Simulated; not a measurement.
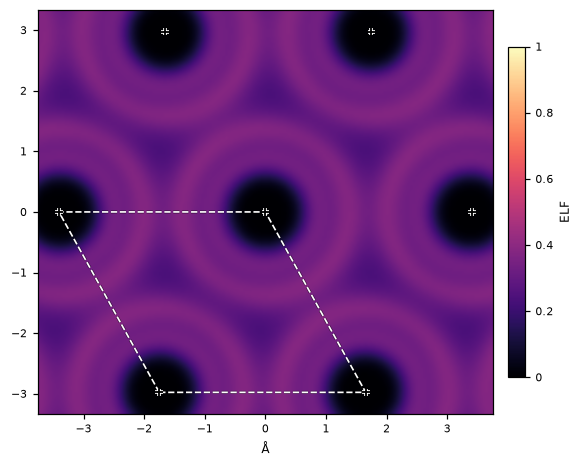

The electron localisation function on a plane through atoms (crosses mark nuclei in the plane).

Level of theory: DFT r2SCAN, scalar-relativistic, plane waves, PAW.

Candidates:
A. Sn, a = 3.41 Å, b = 3.41 Å, c = 11.63 Å, α = 101.62°, β = 78.38°, γ = 119.08°. Space group Immm; a cell that goes back to a database of computed crystals (as listed there, or changed since), not necessarily the ambient phase; computed pressure about −2 GPa in this cell.
B. ZnS, a = 5.41 Å, b = 5.41 Å, c = 5.41 Å, α = 90.00°, β = 90.00°, γ = 90.00°. Space group F-43m.

### Which candidate gave the map?

Candidate A: Sn on the (001) plane of the calculation cell, which holds Sn. Sn–Sn (3.41 Å): the ELF is about 0.35 at the midpoint. Sn–Sn (3.45 Å): the ELF is about 0.30 at the midpoint: no shared electron pair shows on this line.

Time and hardware: of two timed runs behind this (r2SCAN single point), the shorter needed 21 s of wall time and the longer 2.3 min, on 1 to 2 threads of Arm Neoverse V1 or Intel Xeon at 2.5 GHz (Skylake/Cascade Lake). Shared hosts; development build.
